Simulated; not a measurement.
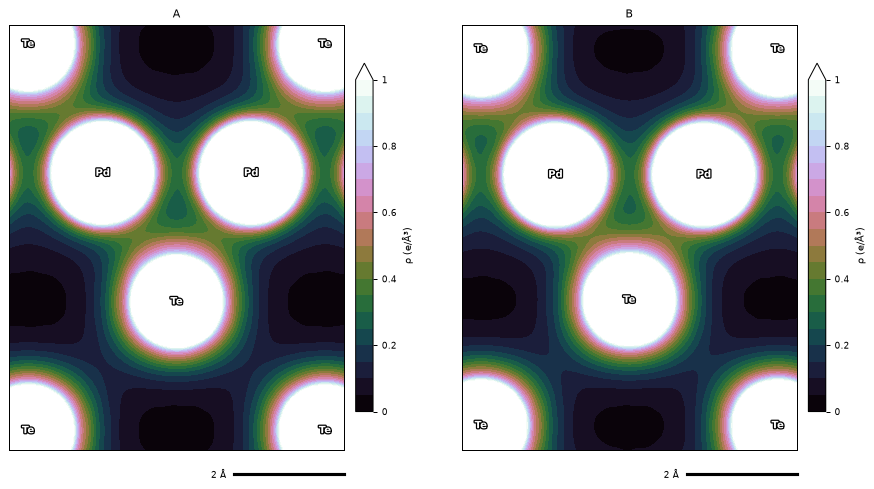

TePd. The valence electron density of two cells that differ in size and shape, on the (110) plane of each (indices in the axes of the calculation cell), at one length scale and on one colour scale: A has 19.1 Å³ an atom and B 18.2.

Space group P6₃/mmc.

These are results of DFT r2SCAN, scalar-relativistic, plane waves, PAW, not measurements.

The larger cell:

```cif
data_structure
_symmetry_space_group_name_H-M 'P 1'
_symmetry_Int_Tables_number 1
_cell_length_a 4.0483
_cell_length_b 4.0483
_cell_length_c 5.3883
_cell_angle_alpha 90.000
_cell_angle_beta 90.000
_cell_angle_gamma 120.000
_cell_volume 76.48
loop_
_atom_site_label
_atom_site_type_symbol
_atom_site_fract_x
_atom_site_fract_y
_atom_site_fract_z
_atom_site_occupancy
Te1 Te 0.33333 0.66667 0.25000 1
Te2 Te 0.66667 0.33333 0.75000 1
Pd1 Pd 0.00000 0.00000 0.00000 1
Pd2 Pd 0.00000 0.00000 0.50000 1
```

The smaller cell: a = 3.944 Å, b = 3.944 Å, c = 5.388 Å, α = 90.00°, β = 90.00°, γ = 120.00°.

**What does the compression do to the bonding and the properties?**

From the larger cell to the smaller, Te–Pd goes from 2.70 to 2.65 Å, and the density at its midpoint from 0.41 to 0.45 e/Å³; the pressure goes from 19 to 30 GPa.

Of two timed runs behind this (r2SCAN single point; inputs of 4 atoms), the shorter needed 48 s of wall time and the longer 52 s, on one thread of Arm Neoverse V1. Launch command: `dft run input.yaml --threads 1 --pin off --max-ram 2560MiB --backend cpu --events-out ev --progress --plain --runs-dir out`. The hosts were shared, and the program was a development build.
